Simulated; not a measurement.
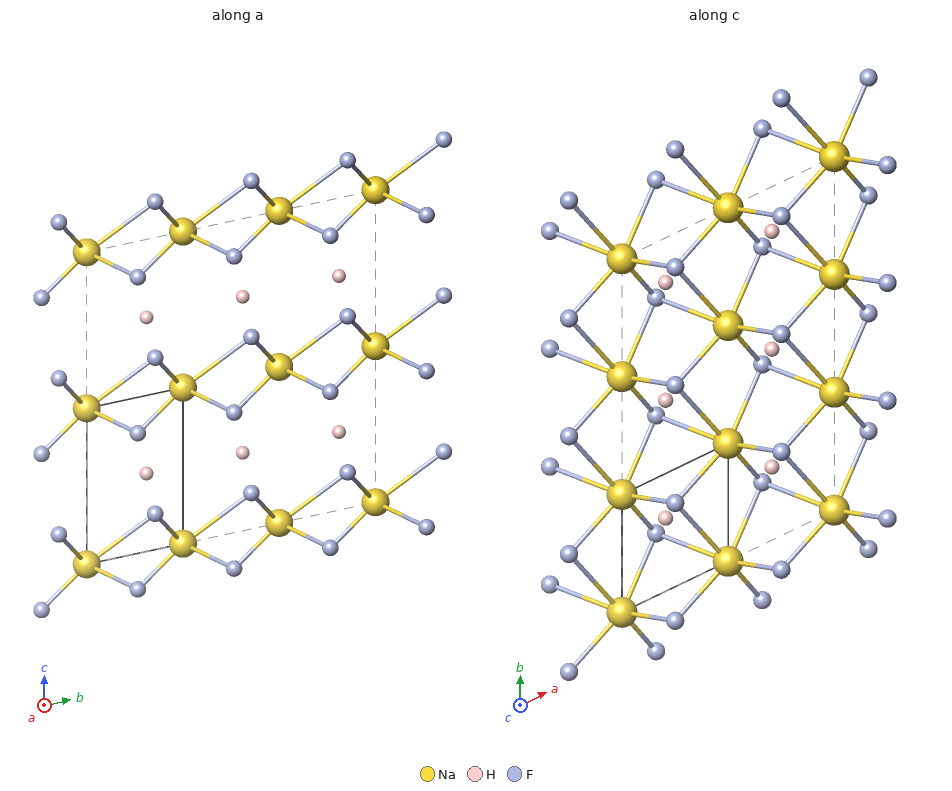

The figure gives a ball-and-stick picture of the atoms, viewed along the a axis and along the c axis. Solid lines give the unit cell, repeated here 2×3×2 times. A few atoms beyond the faces are included.

NaHF2, a = 3.46 Å, b = 3.46 Å, c = 5.05 Å, α = 69.98°, β = 69.98°, γ = 60.00°.

Theory: DFT LDA, scalar-relativistic, plane waves, PAW. Numerical settings: plane waves up to 420 eV, k-points about 0.24 Å⁻¹ apart, Gaussian smearing of 0.05 eV, no spin polarisation.

Question: Metal or not?

Answer: An insulator at this level, with a gap of 6.37 eV on the k-mesh (the true edges may lie between mesh points, so the gap can be somewhat smaller).

Question: Under what pressure is the structure?

Answer: The computed pressure is -3.8 GPa (stretched: it would shrink). The stress isn't hydrostatic: its largest component is 15.2 GPa in size.

The model was built from a structure as deposited in the Crystallography Open Database. The cell was then strained or its atoms displaced on purpose. The program was used for an electronic-structure calculation on it.

At this level of theory the cell isn't at rest (force components up to 2.8 eV/Å), so its distances can differ from those at equilibrium, the more so the softer the solid.

Cost: the LDA single point behind this (4 atoms in its input) took 16 s of wall time on one thread (processor not recorded). The program was a development build.
